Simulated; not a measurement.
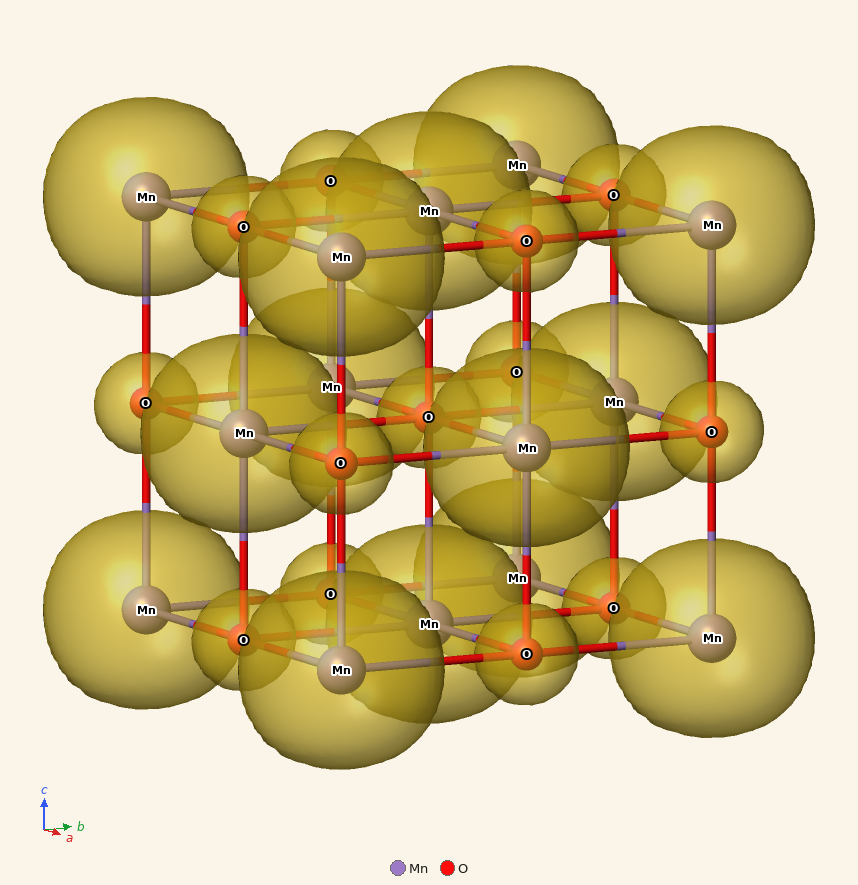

*MnO. Isosurface of the magnetisation density (up minus down) at +0.1 e/Å³ (yellow), seen at an oblique angle. Sticks mark near contacts.*

Space group Fm-3m; computed pressure about −8 GPa in this cell; spin-polarised.

These are results of an electronic-structure code, DFT PBEsol, scalar-relativistic, plane waves, PAW, not measurements.

Q: Where is the spin, and how is it ordered?

A: The largest spin moments sit on Mn: +4.0 μB (×4) in one cell of 8 atoms, with smaller moments on other sites: O (up to +0.22 μB): parallel main moments, as they must be, since the calculation's own cell holds one magnetic site. The cell of the calculation (2 atoms) carries 4.7 μB of net spin moment.

Time and hardware: the PBEsol single point behind this (2 atoms in its input) took 14 s of wall time on one thread of Arm Neoverse V1, with a peak memory of 0.41 GiB. The host was shared, so the time is rough. The program was a development build.
